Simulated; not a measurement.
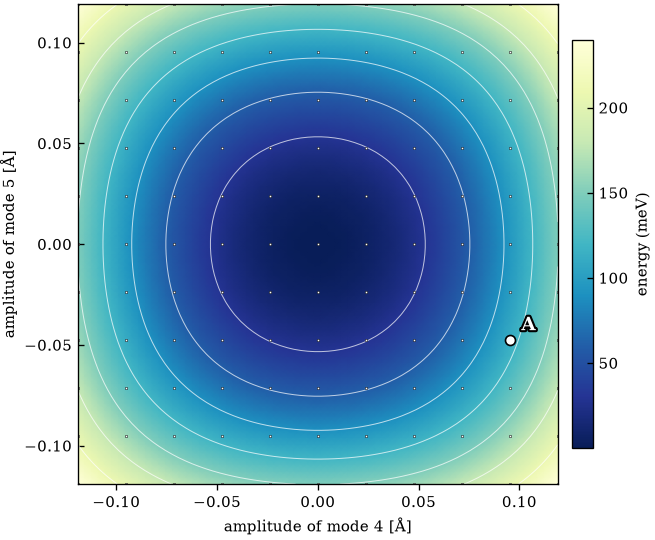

Pt (Fm-3m, No. 225; 2 atoms in the cell). The energy is mapped over two normal modes frozen in (zone-centre modes of the 2-atom cell of this scan, which folds in the wave vector (0, 1/2, 1/2) of the primitive cell). The first coordinate is: amplitude of mode 4 (121 cm⁻¹), largest displacement; the second: amplitude of mode 5 (121 cm⁻¹), largest displacement. Nothing is relaxed (the cell and all other modes fixed). The scan uses an 11 × 11 grid; 21 points were computed and 100 follow by symmetry. Points are written as (first, second). All energies are given in meV per cell relative to the lowest grid point. All numbers below come from DFT PBE, scalar-relativistic, plane waves, PAW. Settings: cutoff 420 eV, k-mesh 16×16×12 in the order of the run's cell vectors, gaussian smearing 0.15 eV, no spin polarisation.

The picture shows a smooth colour map with a few white contour lines, dots at the grid points, the point A. Between grid points the surface is interpolated.

Question: Which way does the force act at A, and how strong is it?

Answer: A, at (0.095 Å, −0.048 Å), is not a stationary point. The computed force is 1900 meV for each Å towards smaller values of the first coordinate and 690 meV for each Å towards larger values of the second coordinate.

PAW datasets: the set soft_1.

Timing: the run behind this (2 atoms in its input) took 6.9 min of wall time on 2 threads of Arm Neoverse N1. The command was `dft run input.yaml --threads 2 --pin off --max-ram 4096MiB --backend cpu --events-out ev --progress --plain --runs-dir out`. The host was shared, so the time is rough. The program was a development build.
